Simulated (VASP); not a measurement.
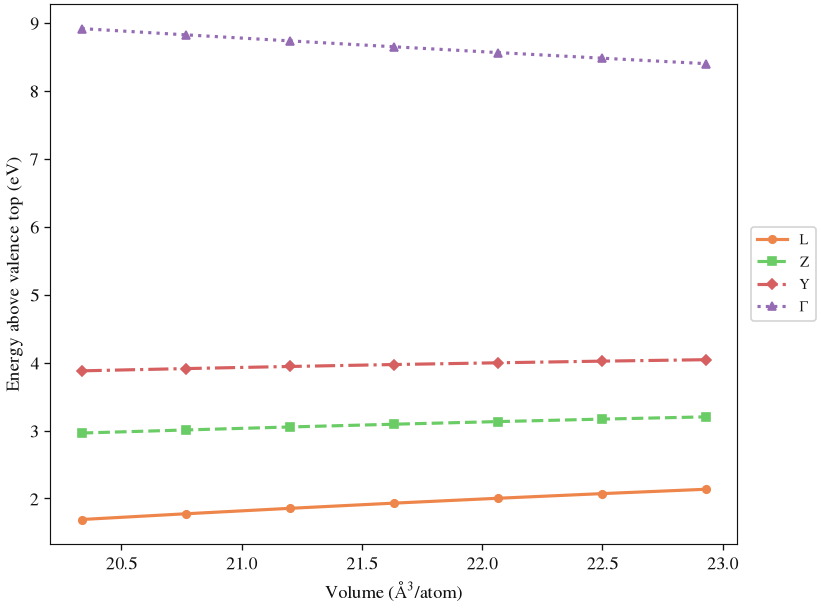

Lowest conduction level at each named k point, counted from the valence-band top at L. In reduced coordinates of the cell that was run, L is (0.5, 0.5, 0.5), Z is (0.5, 0.5, 0) and Y is (0.5, 0, 0.5).

System: TlF, space group Fmmm, 2 atoms in the primitive cell. The cell is scaled at fixed shape and fractional positions. At 21.63 Å³/atom, a = 4.10 Å, b = 3.99 Å, c = 3.78 Å, α = 63.59°, β = 60.80°, γ = 55.62°. Computed with VASP 6.6.1: PBE, VASP PAW PBE potentials, release 64 (Tl_d, F), no spin polarisation, no spin-orbit coupling, 8×8×8 k mesh, 520 eV cutoff.

Q: How does each level move from 20.33 Å³/atom to 22.93 Å³/atom?

A: L rises by 0.45 eV, Z rises by 0.24 eV, Y rises by 0.16 eV and Γ falls by 0.51 eV.

Q: Which of these conduction levels is lowest, and does that change?

A: The lowest is the one at L, over the whole range, so among these points the gap stays direct.

Q: What are the deformation potentials dE/d ln V?

A: Straight lines against ln V have slopes of +3.7 eV at L, +2.0 eV at Z, +1.4 eV at Y and −4.3 eV at Γ.

The values:
| volume | L (eV) | Z (eV) | Y (eV) | Γ (eV) | pressure (GPa) |
| --- | --- | --- | --- | --- | --- |
| 20.33 Å³/atom | 1.69 | 2.96 | 3.88 | 8.91 | 6.9 |
| 20.77 Å³/atom | 1.78 | 3.01 | 3.91 | 8.82 | 5.7 |
| 21.20 Å³/atom | 1.86 | 3.05 | 3.94 | 8.73 | 4.6 |
| 21.63 Å³/atom | 1.93 | 3.09 | 3.97 | 8.65 | 3.6 |
| 22.07 Å³/atom | 2.00 | 3.13 | 4.00 | 8.56 | 2.8 |
| 22.50 Å³/atom | 2.07 | 3.17 | 4.02 | 8.48 | 2.0 |
| 22.93 Å³/atom | 2.14 | 3.20 | 4.04 | 8.40 | 1.3 |

Spin-orbit coupling is left out, which matters for Tl.

Wall times with 2 atoms in the input: PBE equation of state (6 runs), 23 to 29 s each; PBE single point, 29 s. They ran on one MPI rank of Intel Xeon 6975P-C (Granite Rapids). Launch command: `mpirun -np 1 vasp_std > vasp.out`. Each time covers all that its run computed. The hosts were shared with other jobs, which can slow a run.
